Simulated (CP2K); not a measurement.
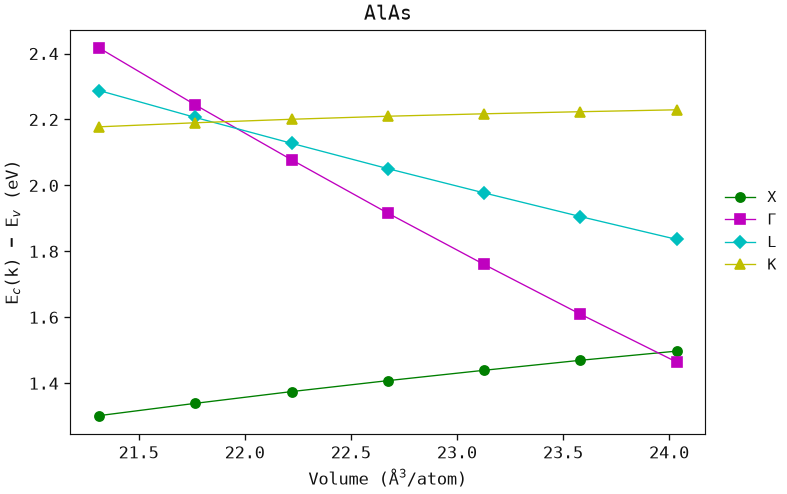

Lowest conduction level at each named k point, counted from the valence-band top at Γ.

System: zincblende AlAs, space group F-43m (No. 216), 2 atoms in the primitive cell. The cell is scaled uniformly. Method: LDA, GTH_POTENTIALS As GTH-PADE-q5, Al GTH-PADE-q3; TZVP-MOLOPT-PBE-GTH basis, no spin polarisation, no spin-orbit coupling, 8×8×8 k mesh (CP2K).

### How does each level move from 21.31 Å³/atom to 24.04 Å³/atom?

X rises by 0.20 eV, Γ falls by 0.96 eV, L falls by 0.45 eV and K rises by 0.05 eV.

### What are the deformation potentials dE/d ln V?

Straight lines against ln V have slopes of +1.6 eV at X, −7.9 eV at Γ, −3.8 eV at L and +0.4 eV at K.

The values:
| volume | X (eV) | Γ (eV) | L (eV) | K (eV) |
| --- | --- | --- | --- | --- |
| 21.31 Å³/atom | 1.30 | 2.42 | 2.29 | 2.18 |
| 21.77 Å³/atom | 1.34 | 2.24 | 2.21 | 2.19 |
| 22.22 Å³/atom | 1.37 | 2.08 | 2.13 | 2.20 |
| 22.67 Å³/atom | 1.41 | 1.92 | 2.05 | 2.21 |
| 23.13 Å³/atom | 1.44 | 1.76 | 1.98 | 2.22 |
| 23.58 Å³/atom | 1.47 | 1.61 | 1.91 | 2.22 |
| 24.04 Å³/atom | 1.50 | 1.46 | 1.84 | 2.23 |

The basis of atomic orbitals isn't converged, which shifts gaps and empty levels. Spin-orbit coupling is left out, which matters for As. LDA, GGA and most meta-GGA functionals understate gaps.

Wall times with 2 atoms in the input: LDA single point (6 runs), 9.4 to 11 s each on 2 threads of Arm Neoverse V2; LDA band structure, 17 s on one thread of Intel Xeon 6975P-C (Granite Rapids). Launch command of the longest: `OMP_NUM_THREADS=1 cp2k.psmp -i alas_bands.inp -o alas_bands.out`. Each time covers all that its run computed. The hosts were shared with other jobs.
